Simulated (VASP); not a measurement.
**Electronic-structure run of MoS2 (part 2 of 3)**

Continued. System: MoS2 (slab, 9 atoms in the cell). Method: Kohn-Sham DFT of a periodic cell, PBE with D3(BJ), spin-orbit coupling, VASP PAW PBE potentials, recommended, no spin polarisation (VASP 6.6.1); cutoff 520 eV, 12×12×1 k-mesh, Gaussian smearing of 0.03 eV. The structure derives from an entry of the Crystallography Open Database.

Geometry of the input (Å; fractional positions):
```
3.1504  0.0000  0.0000
-1.5752  2.7283  0.0000
0.0000  0.0000  33.4543
S  0.3333  0.6667  0.2720
S  0.3333  0.6667  0.3656
S  0.6667  0.3333  0.4532
S  0.6667  0.3333  0.5468
S  0.3333  0.6667  0.6344
S  0.3333  0.6667  0.7280
Mo 0.6667  0.3333  0.3188
Mo 0.3333  0.6667  0.5000
Mo 0.6667  0.3333  0.6812
```

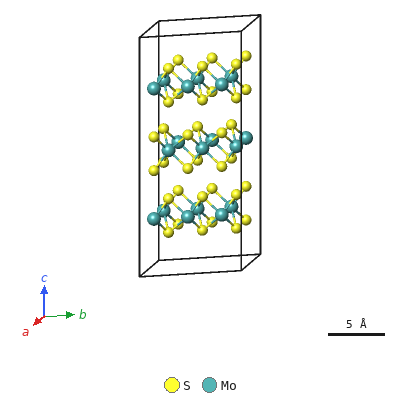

*The structure as given in the input (ball-and-stick view of the 2 × 3 repeat of the cell, with the vacuum cut short, seen slightly off an axis).*

Parts of OUTCAR, continued
```
   LEPSILON=     F    determine dielectric tensor
   LRPA    =     F    only Hartree local field effects (RPA)
 Gauss-broadening in eV      SIGMA  =   0.03
  energy-cutoff  :      520.00
  volume of cell :      287.54
 maximum number of plane-waves:     15564
   NGX = 11   NGY = 11   NGZ =125

 number of electron      77.9999997 magnetization       0.0000000      0.0000000      0.0000000

 number of electron      77.9999997 magnetization      -0.0000000     -0.0000000      0.0000000

 number of electron      77.9999997 magnetization       0.0000000     -0.0000000      0.0000000

 dipolmoment           0.000000      0.000000     -0.000000 electrons x Angstroem

 Free energy of the ion-electron system (eV)
  ---------------------------------------------------
  ext. energy  EPLUGINS =         0.00000000
  ---------------------------------------------------
  free energy    TOTEN  =       -65.69048656 eV

  energy without entropy =      -65.69048656  energy(sigma->0) =      -65.69048656

 E-fermi :   2.0817     XC(G=0):  -6.3074     alpha+bet : -7.5305

 val. band max:        1.8194087101   @ k =   0.0000   0.0000   0.0000
 cond. band min:       2.8405218058   @ k =   0.1667   0.1667   0.0000
 fundamental gap:      1.0211130956
 Fermi energy:         2.0816671429

 k-point     1 :       0.0000    0.0000    0.0000
  band No.  band energies     occupation
      1     -59.6132      1.00000
      2     -59.6132      1.00000
      3     -59.6108      1.00000
      4     -59.6108      1.00000
      5     -59.6108      1.00000
      6     -59.6108      1.00000
      7     -35.2578      1.00000
      8     -35.2578      1.00000
      9     -35.2544      1.00000
     10     -35.2544      1.00000
     11     -35.2544      1.00000
     12     -35.2544      1.00000
     13     -32.9041      1.00000
     14     -32.9041      1.00000
     15     -32.9008      1.00000
     16     -32.9008      1.00000
     17     -32.9008      1.00000
     18     -32.9008      1.00000
     19     -32.7325      1.00000
     20     -32.7325      1.00000
     21     -32.7283      1.00000
     22     -32.7283      1.00000
     23     -32.7283      1.00000
     24     -32.7283      1.00000
     25     -13.1259      1.00000
     26     -13.1259      1.00000
     27     -12.9979      1.00000
     28     -12.9979      1.00000
     29     -12.8800      1.00000
     30     -12.8800      1.00000
     31     -11.8729      1.00000
     32     -11.8729      1.00000
     33     -11.6628      1.00000
     34     -11.6628      1.00000
     35     -11.4935      1.00000
     36     -11.4935      1.00000
     37      -4.9772      1.00000
     38      -4.9772      1.00000
     39      -4.5715      1.00000
     40      -4.5715      1.00000
     41      -4.1406      1.00000
     42      -4.1406      1.00000
     43      -1.4476      1.00000
     44      -1.4476      1.00000
     45      -1.4210      1.00000
     46      -1.4210      1.00000
     47      -1.4005      1.00000
     48      -1.4005      1.00000
     49      -1.3989      1.00000
     50      -1.3989      1.00000
     51      -1.3455      1.00000
     52      -1.3455      1.00000
     53      -1.3345      1.00000
     54      -1.3345      1.00000
     55      -1.3271      1.00000
     56      -1.3271      1.00000
     57      -0.6978      1.00000
     58      -0.6978      1.00000
     59      -0.3134      1.00000
     60      -0.3134      1.00000
     61      -0.2829      1.00000
     62      -0.2829      1.00000
     63      -0.2675      1.00000
     64      -0.2675      1.00000
     65      -0.2291      1.00000
     66      -0.2291      1.00000
     67      -0.1969      1.00000
     68      -0.1969      1.00000
     69      -0.1833      1.00000
     70      -0.1833      1.00000
     71       0.1692      1.00000
     72       0.1692      1.00000
     73       0.8687      1.00000
     74       0.8687      1.00000
     75       1.4905      1.00000
     76       1.4905      1.00000
     77       1.8194      1.00000
     78       1.8194      1.00000
     79       3.9808      0.00000
     80       3.9808      0.00000
     81       4.0019      0.00000
     82       4.0019      0.00000
     83       4.0158      0.00000
     84       4.0158      0.00000
     85       4.0554      0.00000
     86       4.0554      0.00000
     87       4.0775      0.00000
     88       4.0775      0.00000
     89       4.0963      0.00000
     90       4.0963      0.00000

 k-point     2 :       0.0833   -0.0000    0.0000
  band No.  band energies     occupation
      1     -59.6103      1.00000
      2     -59.6103      1.00000
      3     -59.6079      1.00000
      4     -59.6079      1.00000
      5     -59.6079      1.00000
      6     -59.6079      1.00000
      7     -35.2652      1.00000
      8     -35.2652      1.00000
      9     -35.2619      1.00000
     10     -35.2619      1.00000
     11     -35.2618      1.00000
     12     -35.2618      1.00000
     13     -32.9075      1.00000
     14     -32.9075      1.00000
     15     -32.9042      1.00000
     16     -32.9042      1.00000
     17     -32.9041      1.00000
     18     -32.9041      1.00000
     19     -32.7510      1.00000
     20     -32.7510      1.00000
     21     -32.7468      1.00000
     22     -32.7468      1.00000
     23     -32.7468      1.00000
     24     -32.7468      1.00000
     25     -13.0185      1.00000
     26     -13.0185      1.00000
     27     -12.8914      1.00000
     28     -12.8914      1.00000
     29     -12.7737      1.00000
     30     -12.7737      1.00000
     31     -11.8218      1.00000
     32     -11.8218      1.00000
     33     -11.6173      1.00000
     34     -11.6173      1.00000
     35     -11.4540      1.00000
     36     -11.4540      1.00000
     37      -4.8561      1.00000
     38      -4.8561      1.00000
     39      -4.4542      1.00000
     40      -4.4542      1.00000
     41      -4.0221      1.00000
     42      -4.0221      1.00000
     43      -1.6797      1.00000
     44      -1.6797      1.00000
     45      -1.6284      1.00000
     46      -1.6284      1.00000
     47      -1.6056      1.00000
     48      -1.6056      1.00000
     49      -1.5985      1.00000
     50      -1.5985      1.00000
     51      -1.2747      1.00000
     52      -1.2747      1.00000
     53      -1.2561      1.00000
     54      -1.2561      1.00000
     55      -1.2491      1.00000
     56      -1.2491      1.00000
     57      -1.0979      1.00000
     58      -1.0979      1.00000
     59      -0.7474      1.00000
     60      -0.7474      1.00000
     61      -0.4404      1.00000
     62      -0.4404      1.00000
     63      -0.4103      1.00000
     64      -0.4103      1.00000
     65      -0.3975      1.00000
     66      -0.3975      1.00000
     67      -0.1279      1.00000
     68      -0.1279      1.00000
     69      -0.0004      1.00000
     70      -0.0004      1.00000
     71       0.4217      1.00000
     72       0.4217      1.00000
     73       0.8654      1.00000
     74       0.8654      1.00000
     75       1.3950      1.00000
     76       1.3950      1.00000
     77       1.6307      1.00000
     78       1.6307      1.00000
     79       3.9042      0.00000
     80       3.9042      0.00000
     81       3.9165      0.00000
     82       3.9165      0.00000
     83       3.9293      0.00000
     84       3.9293      0.00000
     85       4.0149      0.00000
     86       4.0149      0.00000
     87       4.0422      0.00000
     88       4.0422      0.00000
     89       4.0607      0.00000
     90       4.0607      0.00000

 k-point     3 :      -0.0833    0.0000    0.0000
  band No.  band energies     occupation
      1     -59.6103      1.00000
      2     -59.6103      1.00000
      3     -59.6079      1.00000
      4     -59.6079      1.00000
      5     -59.6079      1.00000
      6     -59.6079      1.00000
      7     -35.2652      1.00000
      8     -35.2652      1.00000
      9     -35.2619      1.00000
     10     -35.2619      1.00000
     11     -35.2618      1.00000
     12     -35.2618      1.00000
     13     -32.9075      1.00000
     14     -32.9075      1.00000
     15     -32.9042      1.00000
     16     -32.9042      1.00000
     17     -32.9041      1.00000
     18     -32.9041      1.00000
     19     -32.7510      1.00000
     20     -32.7510      1.00000
     21     -32.7468      1.00000
     22     -32.7468      1.00000
     23     -32.7468      1.00000
     24     -32.7468      1.00000
     25     -13.0185      1.00000
     26     -13.0185      1.00000
     27     -12.8914      1.00000
     28     -12.8914      1.00000
     29     -12.7737      1.00000
     30     -12.7737      1.00000
     31     -11.8218      1.00000
     32     -11.8218      1.00000
     33     -11.6173      1.00000
     34     -11.6173      1.00000
     35     -11.4540      1.00000
     36     -11.4540      1.00000
     37      -4.8561      1.00000
     38      -4.8561      1.00000
     39      -4.4542      1.00000
     40      -4.4542      1.00000
     41      -4.0221      1.00000
     42      -4.0221      1.00000
     43      -1.6797      1.00000
     44      -1.6797      1.00000
     45      -1.6284      1.00000
     46      -1.6284      1.00000
     47      -1.6056      1.00000
     48      -1.6056      1.00000
     49      -1.5985      1.00000
     50      -1.5985      1.00000
     51      -1.2747      1.00000
     52      -1.2747      1.00000
     53      -1.2561      1.00000
     54      -1.2561      1.00000
     55      -1.2491      1.00000
     56      -1.2491      1.00000
     57      -1.0979      1.00000
     58      -1.0979      1.00000
     59      -0.7474      1.00000
     60      -0.7474      1.00000
     61      -0.4404      1.00000
     62      -0.4404      1.00000
     63      -0.4103      1.00000
     64      -0.4103      1.00000
     65      -0.3975      1.00000
     66      -0.3975      1.00000
     67      -0.1279      1.00000
     68      -0.1279      1.00000
     69      -0.0004      1.00000
     70      -0.0004      1.00000
     71       0.4217      1.00000
     72       0.4217      1.00000
     73       0.8654      1.00000
     74       0.8654      1.00000
     75       1.3950      1.00000
     76       1.3950      1.00000
     77       1.6307      1.00000
     78       1.6307      1.00000
     79       3.9042      0.00000
     80       3.9042      0.00000
     81       3.9165      0.00000
     82       3.9165      0.00000
     83       3.9293      0.00000
     84       3.9293      0.00000
     85       4.0149      0.00000
     86       4.0149      0.00000
     87       4.0422      0.00000
     88       4.0422      0.00000
     89       4.0607      0.00000
     90       4.0607      0.00000

 k-point     4 :       0.1667    0.0000    0.0000
  band No.  band energies     occupation
      1     -59.6025      1.00000
      2     -59.6025      1.00000
      3     -59.6001      1.00000
      4     -59.6001      1.00000
      5     -59.6001      1.00000
      6     -59.6001      1.00000
      7     -35.2862      1.00000
      8     -35.2862      1.00000
      9     -35.2828      1.00000
     10     -35.2828      1.00000
     11     -35.2827      1.00000
     12     -35.2827      1.00000
     13     -32.9208      1.00000
     14     -32.9208      1.00000
     15     -32.9175      1.00000
     16     -32.9175      1.00000
     17     -32.9174      1.00000
     18     -32.9174      1.00000
     19     -32.7964      1.00000
     20     -32.7964      1.00000
     21     -32.7922      1.00000
     22     -32.7922      1.00000
     23     -32.7922      1.00000
     24     -32.7922      1.00000
     25     -12.7115      1.00000
     26     -12.7115      1.00000
     27     -12.5881      1.00000
     28     -12.5881      1.00000
     29     -12.4720      1.00000
     30     -12.4720      1.00000
     31     -11.6760      1.00000
     32     -11.6760      1.00000
     33     -11.4883      1.00000
     34     -11.4883      1.00000
     35     -11.3423      1.00000
     36     -11.3423      1.00000
     37      -4.5435      1.00000
     38      -4.5435      1.00000
     39      -4.1611      1.00000
     40      -4.1611      1.00000
     41      -3.7363      1.00000
     42      -3.7363      1.00000
     43      -2.2058      1.00000
     44      -2.2058      1.00000
     45      -2.1965      1.00000
     46      -2.1965      1.00000
     47      -2.1331      1.00000
     48      -2.1331      1.00000
     49      -2.0955      1.00000
     50      -2.0955      1.00000
     51      -1.7112      1.00000
     52      -1.7112      1.00000
     53      -1.4622      1.00000
     54      -1.4622      1.00000
     55      -0.9786      1.00000
     56      -0.9786      1.00000
     57      -0.9525      1.00000
     58      -0.9525      1.00000
     59      -0.9393      1.00000
     60      -0.9393      1.00000
     61      -0.8380      1.00000
     62      -0.8380      1.00000
     63      -0.8025      1.00000
     64      -0.8025      1.00000
     65      -0.7871      1.00000
     66      -0.7871      1.00000
     67      -0.1322      1.00000
     68      -0.1322      1.00000
     69       0.0669      1.00000
     70       0.0669      1.00000
     71       0.4386      1.00000
     72       0.4386      1.00000
     73       0.7543      1.00000
     74       0.7543      1.00000
     75       1.0071      1.00000
     76       1.0071      1.00000
     77       1.0800      1.00000
     78       1.0800      1.00000
     79       3.4348      0.00000
     80       3.4348      0.00000
     81       3.5710      0.00000
     82       3.5710      0.00000
     83       3.7421      0.00000
     84       3.7421      0.00000
     85       3.7853      0.00000
     86       3.7853      0.00000
     87       3.8298      0.00000
     88       3.8298      0.00000
     89       3.8842      0.00000
     90       3.8842      0.00000

 k-point     5 :      -0.1667    0.0000    0.0000
  band No.  band energies     occupation
      1     -59.6025      1.00000
      2     -59.6025      1.00000
      3     -59.6001      1.00000
      4     -59.6001      1.00000
      5     -59.6001      1.00000
      6     -59.6001      1.00000
      7     -35.2862      1.00000
      8     -35.2862      1.00000
      9     -35.2828      1.00000
     10     -35.2828      1.00000
     11     -35.2827      1.00000
     12     -35.2827      1.00000
     13     -32.9208      1.00000
     14     -32.9208      1.00000
     15     -32.9175      1.00000
     16     -32.9175      1.00000
     17     -32.9174      1.00000
     18     -32.9174      1.00000
     19     -32.7964      1.00000
     20     -32.7964      1.00000
     21     -32.7922      1.00000
     22     -32.7922      1.00000
     23     -32.7922      1.00000
     24     -32.7922      1.00000
     25     -12.7115      1.00000
     26     -12.7115      1.00000
     27     -12.5881      1.00000
     28     -12.5881      1.00000
     29     -12.4720      1.00000
     30     -12.4720      1.00000
     31     -11.6760      1.00000
     32     -11.6760      1.00000
     33     -11.4883      1.00000
     34     -11.4883      1.00000
     35     -11.3423      1.00000
     36     -11.3423      1.00000
     37      -4.5435      1.00000
     38      -4.5435      1.00000
     39      -4.1611      1.00000
     40      -4.1611      1.00000
     41      -3.7363      1.00000
     42      -3.7363      1.00000
     43      -2.2058      1.00000
     44      -2.2058      1.00000
     45      -2.1965      1.00000
     46      -2.1965      1.00000
     47      -2.1331      1.00000
     48      -2.1331      1.00000
     49      -2.0955      1.00000
     50      -2.0955      1.00000
     51      -1.7112      1.00000
     52      -1.7112      1.00000
     53      -1.4622      1.00000
     54      -1.4622      1.00000
     55      -0.9786      1.00000
     56      -0.9786      1.00000
     57      -0.9525      1.00000
     58      -0.9525      1.00000
     59      -0.9393      1.00000
     60      -0.9393      1.00000
     61      -0.8380      1.00000
     62      -0.8380      1.00000
     63      -0.8025      1.00000
     64      -0.8025      1.00000
     65      -0.7871      1.00000
     66      -0.7871      1.00000
     67      -0.1322      1.00000
     68      -0.1322      1.00000
     69       0.0669      1.00000
     70       0.0669      1.00000
     71       0.4386      1.00000
     72       0.4386      1.00000
     73       0.7543      1.00000
     74       0.7543      1.00000
     75       1.0071      1.00000
     76       1.0071      1.00000
     77       1.0800      1.00000
     78       1.0800      1.00000
     79       3.4348      0.00000
     80       3.4348      0.00000
     81       3.5710      0.00000
     82       3.5710      0.00000
     83       3.7421      0.00000
     84       3.7421      0.00000
     85       3.7853      0.00000
     86       3.7853      0.00000
     87       3.8298      0.00000
     88       3.8298      0.00000
     89       3.8842      0.00000
     90       3.8842      0.00000

 [... the levels of 18 k-points are left out ...]

 k-point    24 :      -0.2500   -0.1667    0.0000
  band No.  band energies     occupation
      1     -59.5771      1.00000
      2     -59.5771      1.00000
      3     -59.5747      1.00000
      4     -59.5747      1.00000
      5     -59.5747      1.00000
      6     -59.5747      1.00000
      7     -35.3645      1.00000
      8     -35.3609      1.00000
      9     -35.3609      1.00000
     10     -35.3514      1.00000
     11     -35.3479      1.00000
     12     -35.3479      1.00000
     13     -33.0173      1.00000
     14     -33.0130      1.00000
     15     -33.0130      1.00000
     16     -33.0032      1.00000
     17     -32.9993      1.00000
     18     -32.9993      1.00000
     19     -32.8895      1.00000
     20     -32.8859      1.00000
     21     -32.8859      1.00000
     22     -32.8849      1.00000
     23     -32.8811      1.00000
     24     -32.8811      1.00000
     25     -11.5285      1.00000
     26     -11.5220      1.00000
     27     -11.4494      1.00000
     28     -11.4228      1.00000
     29     -11.3469      1.00000
     30     -11.3390      1.00000
     31     -11.1069      1.00000
     32     -11.1049      1.00000
     33     -10.9991      1.00000
     34     -10.9982      1.00000
     35     -10.9301      1.00000
     36     -10.9296      1.00000
     37      -4.1827      1.00000
     38      -4.1794      1.00000
     39      -4.0220      1.00000
     40      -4.0072      1.00000
     41      -3.8811      1.00000
     42      -3.8788      1.00000
     43      -3.3209      1.00000
     44      -3.3142      1.00000
     45      -3.2544      1.00000
     46      -3.2389      1.00000
     47      -3.2135      1.00000
     48      -3.2068      1.00000
     49      -2.7622      1.00000
     50      -2.7598      1.00000
     51      -2.6841      1.00000
     52      -2.6791      1.00000
     53      -2.4630      1.00000
     54      -2.4563      1.00000
     55      -2.3269      1.00000
     56      -2.3179      1.00000
     57      -2.0220      1.00000
     58      -2.0088      1.00000
     59      -1.8561      1.00000
     60      -1.8543      1.00000
```

Cost: the PBE+D3(BJ) band structure with spin-orbit coupling behind this (9 atoms in its input) needed 32 min on 4 MPI ranks of Intel Xeon Platinum 8488C (Sapphire Rapids). The command was `mpirun -np 4 vasp_ncl > vasp.out`. The host was shared with other jobs, which can slow a run.
